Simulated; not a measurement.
ZrS (space group Fm-3m, No. 225): the end point of a relaxation with DFT PBEsol, scalar-relativistic, plane waves, PAW.

```cif
data_structure
_symmetry_space_group_name_H-M 'Fm-3m'
_symmetry_Int_Tables_number 225
_cell_length_a 5.1662
_cell_length_b 5.1662
_cell_length_c 5.1662
_cell_angle_alpha 90.000
_cell_angle_beta 90.000
_cell_angle_gamma 90.000
_cell_volume 137.88
loop_
_atom_site_label
_atom_site_type_symbol
_atom_site_symmetry_multiplicity
_atom_site_Wyckoff_symbol
_atom_site_fract_x
_atom_site_fract_y
_atom_site_fract_z
_atom_site_occupancy
Zr1 Zr 4 a 0.00000 0.00000 0.00000 1
S1 S 4 b 0.50000 0.00000 0.00000 1
```

Bonds are taken as S–Zr below 2.9 Å. Atoms with one bond or none are removed and atoms with two bonds are replaced by edges, until no such atom is left.

What net does this leave?

The result is a uninodal 6-connected, three-periodic net: Zr and S are 6-connected nodes. It is the pcu net, known from NaCl, ReO3 and the B-X framework of perovskite. It is a single net, without interpenetration.

```json
{"node": "Zr and S", "links": "6", "point symbol": "4¹²·6³", "coordination sequence": "6 18 38 66 102 146 198 258 326 402"}
```

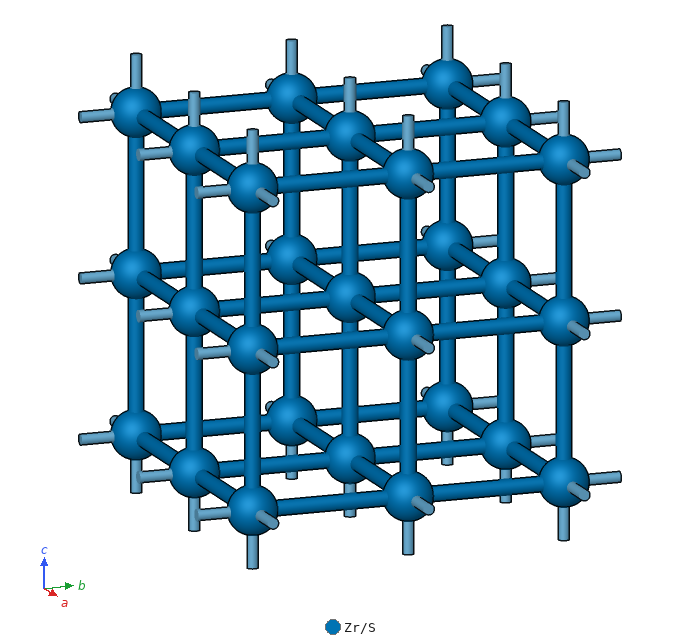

Nodes are coloured by topological kind. Short stubs are edges that leave the cut-out.

A run of the PBEsol cell relaxation behind this (2 atoms in its input) took 8.6 s (wall time) on one thread of Intel Xeon 6975P-C (Granite Rapids), with a peak memory of 0.43 GiB. Launch command: `dft run input.yaml --threads 1 --pin off --max-ram 2560MiB --backend cpu --events-out ev --progress --plain --runs-dir out`. The host was shared, so the time is rough. The program was a development build.
